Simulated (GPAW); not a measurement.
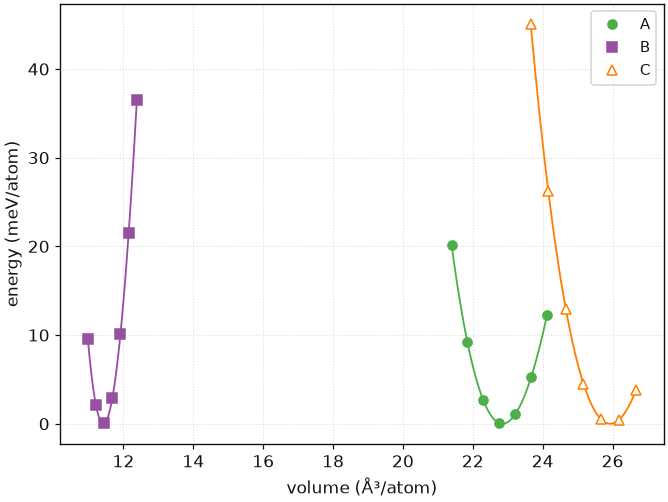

The figure shows the energy against volume, with one curve for each compound, for BP, InP and ZnSe (all in space group F-43m (No. 216)). The labels are replaced by letters.

Calculation (GPAW 26.7.0): PAW DFT in plane waves, on a grid or in atomic orbitals, no spin polarisation; energies at scaled volumes of the given cell, shape and fractions fixed, counted from the fit's minimum, third-order Birch-Murnaghan fit. Level: BLYP with D4.

- occupations: Fermi–Dirac
- smearing width: 0.05 eV
- potentials: PAW data sets made by gpaw setup for the functional

Question: Which letter stands for which compound?

Answer: A: ZnSe; B: BP; C: InP.

Timing: 3 timed runs behind this (BLYP+D4 equation of state; inputs of 2 atoms) took 24 to 57 s of wall time each, on one thread of AMD EPYC 9R45 (Zen 5) or Intel Xeon Platinum 8488C (Sapphire Rapids). The hosts were shared with other jobs.
